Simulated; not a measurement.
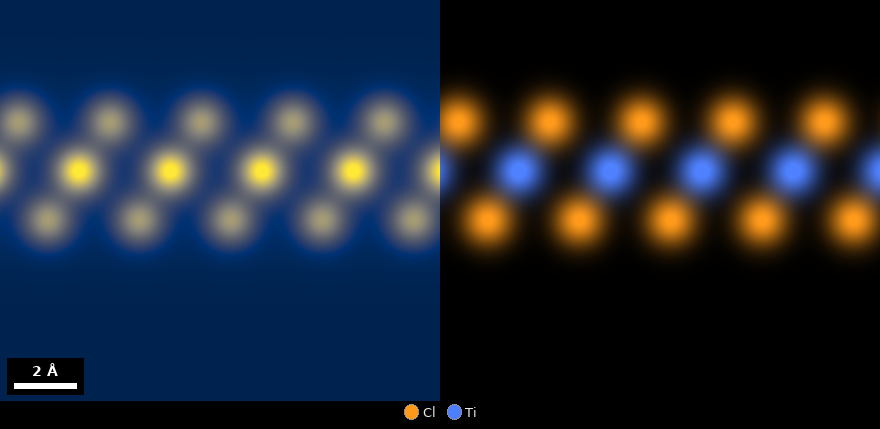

Cross-section of a slab of composition TiCl2, seen along a direction in its plane, the normal pointing up. The image is simulated as a sum over atoms of Z^1.8, blurred by a 1.20 Å probe (no channelling). The probe carries 25 % of its weight in a tail 2.5 times as wide. Model: coordinates from a relaxation in a fixed cell with the program, DFT PBE+D3(BJ), scalar-relativistic, plane waves, PAW. The right panel is a simulated map of the elements in the same area (atoms counted along the beam, one colour per element).

### How many atomic planes does the slab have, and what do they hold from top to bottom?

3 planes (atoms within 0.35 Å in height count as one plane):

```csv
plane,content,depth below the top plane (Å)
1,Cl,0.0
2,Ti,1.6
3,Cl,3.1
```

### How thick is it, and how does it end on either side?

The outermost planes are 3.1 Å apart. The upper face ends in Cl and the lower in Cl, so the sequence of planes is the same from both sides.

Timing: the PBE+D3(BJ) relaxation behind this (3 atoms in its input) took 52 s (wall time) on 2 threads (processor not recorded). The program was a development build.
